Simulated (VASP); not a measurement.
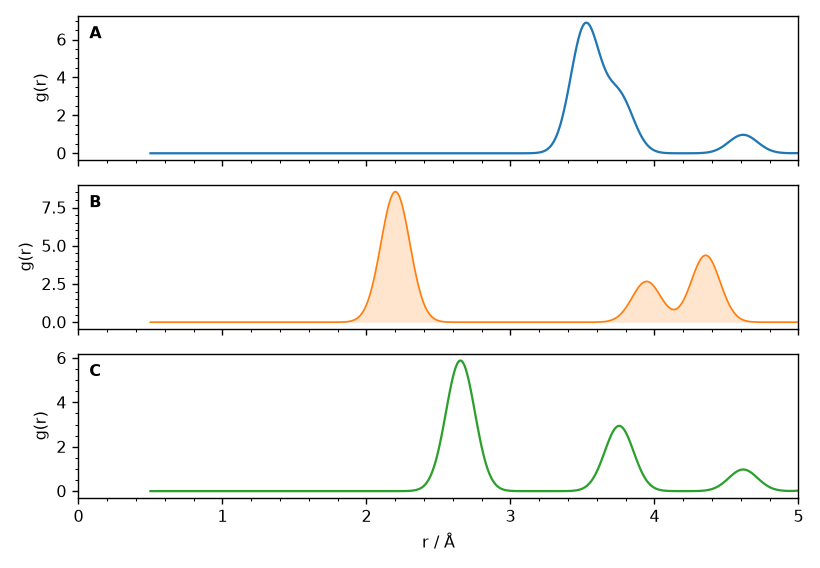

Element-resolved g(r), computed from the atomic positions of SnO, each distance broadened by a Gaussian of σ = 0.10 Å. Basis of the simulation: the end point of a relaxation with VASP 6.6.1, VASP Kohn-Sham DFT of a periodic cell, LDA, VASP PAW LDA potentials, recommended.

```cif
data_structure
_symmetry_space_group_name_H-M 'P4/nmm:1'
_symmetry_Int_Tables_number 129
_cell_length_a 3.7636
_cell_length_b 3.7636
_cell_length_c 4.6211
_cell_angle_alpha 90.000
_cell_angle_beta 90.000
_cell_angle_gamma 90.000
_cell_volume 65.45
loop_
_atom_site_label
_atom_site_type_symbol
_atom_site_symmetry_multiplicity
_atom_site_Wyckoff_symbol
_atom_site_fract_x
_atom_site_fract_y
_atom_site_fract_z
_atom_site_occupancy
Sn1 Sn 2 c 0.00000 0.50000 0.75097 1
O1 O 2 a 0.50000 0.50000 0.00000 1
```

Q: The panels are unlabelled. Name the pair for each.

A: panel A is Sn–Sn (first distance 3.52–3.53 Å); panel B is Sn–O (first distance 2.21 Å); panel C is O–O (first distance 2.66 Å).

Q: Tabulate the first and second shells, merging distances less than 0.12 Å apart and averaging over sites.

A:
| pair | first shell (Å) | neighbours in it | second shell (Å) | neighbours in the second |
| --- | --- | --- | --- | --- |
| Sn–Sn | 3.52–3.53 | 8 Sn per Sn | 3.76 | 4 |
| Sn–O | 2.21 | 4 O per Sn | 3.95 | 4 |
| O–O | 2.66 | 4 O per O | 3.76 | 4 |

Time and hardware: the LDA cell relaxation behind this (4 atoms in its input) needed 6 min of wall time on 2 MPI ranks of Intel Xeon Platinum 8375C (Ice Lake). Command: `mpirun -np 2 vasp_std > vasp.out`. The host was shared with other jobs.
